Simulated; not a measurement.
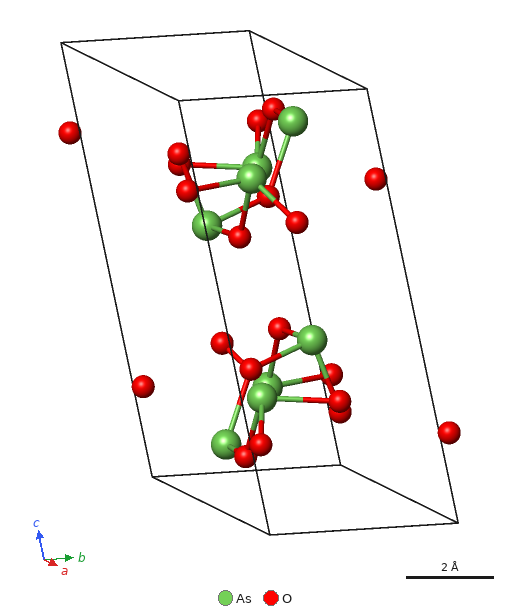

An orthographic ball-and-stick view of the structure, slightly off an axis. The conventional unit cell is drawn as a box.

Connected in the drawing: As–O up to 2.15 Å (cut-off distances).

The composition is As2O3.

### To which atoms is each O bonded?

Each O has two As in a bent arrangement at about 1.8 Å.

### How many neighbours does As have, and of what kind?

Three O in a trigonal pyramidal arrangement at about 1.8 Å.

### Describe the connectivity.

The contacts within bonding distance build As2O3 layers parallel to (001).

The initial geometry was a structure listed in the Materials Project. Earlier steps of the study may have refined or changed the cell and positions. It was run through an electronic-structure code as a DFT input.

Timing: the run behind this (20 atoms in its input) took 1.7 min of wall time on one thread of Arm Neoverse V2. The host was shared, so the time is rough. The program was a development build.
